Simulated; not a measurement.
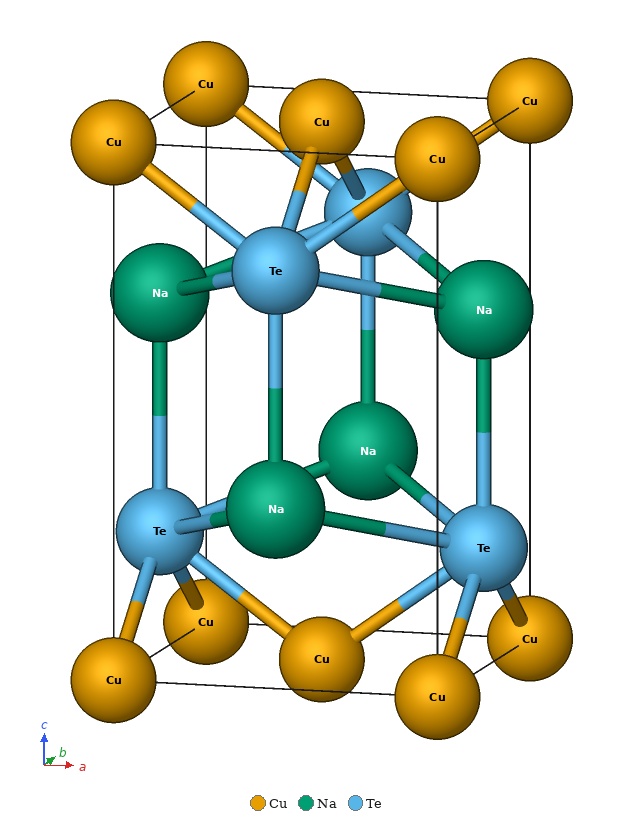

Shown here is a ball-and-stick view of the crystal, taken slightly off an axis. The wireframe shows the conventional unit cell. Cell: a = 4.41 Å, b = 4.41 Å, c = 7.15 Å, α = 90.00°, β = 90.00°, γ = 90.00°.

The model is a structure as deposited in the Crystallography Open Database, scaled to 101.8 % of the listed volume; its atoms and cell weren't optimised. A calculation with the program used it as input.

Q: Characterise what is shown.

A: The structure is one of NaCuTe. Space group: P4/nmm (No. 129). Lattice: primitive tetragonal. Its structure type: PbFCl type. Content of the cell: 2 Na, 2 Cu, 2 Te (Z = 2). The coordination shell of Cu holds four Te in a tetrahedral arrangement at about 2.7 Å. The Na atoms are each bonded to five Te at about 3.2 Å. About every Te there are five Na and four Cu (about 3.2 Å to Na, 2.7 Å to Cu). With all bonds counted the structure is a three-dimensional framework. Leaving out the bonds to Na, what remains is CuTe layers parallel to (001).

Electronic-structure method: DFT, PAW plane waves, PBE. Parameters: an energy cutoff of 420 eV, a 6×6×4 k-point mesh, Fermi-Dirac smearing of 0.013 eV, no spin polarisation.

Q: Metal or not?

A: A semiconductor at this level, with a gap of 0.57 eV on the k-mesh.

Q: Predict the Bader charges.

A: Na +0.82 e; Cu +0.12 e; Te -0.94 e.

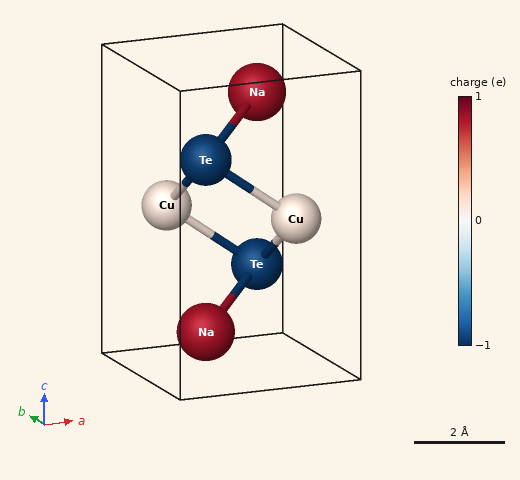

The atoms coloured by those charges. The run's cell of 6 atoms is drawn, so axes and origin can differ from the first picture.

Q: Do the forces and the stress vanish for this geometry?

A: No. The largest force is 0.12 eV/Å, on Na. The pressure is -0.2 GPa, so the cell would contract.

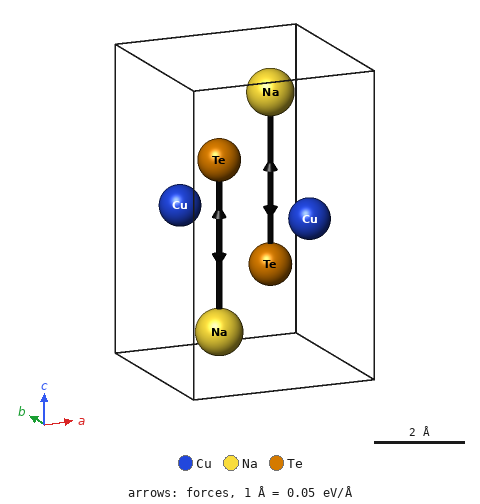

The forces as arrows. The run's cell of 6 atoms is drawn, so axes and origin can differ from the first picture.

Cost: the run behind this (6 atoms in its input) took 62 s of wall time on one thread (processor not recorded). The program was a development build.
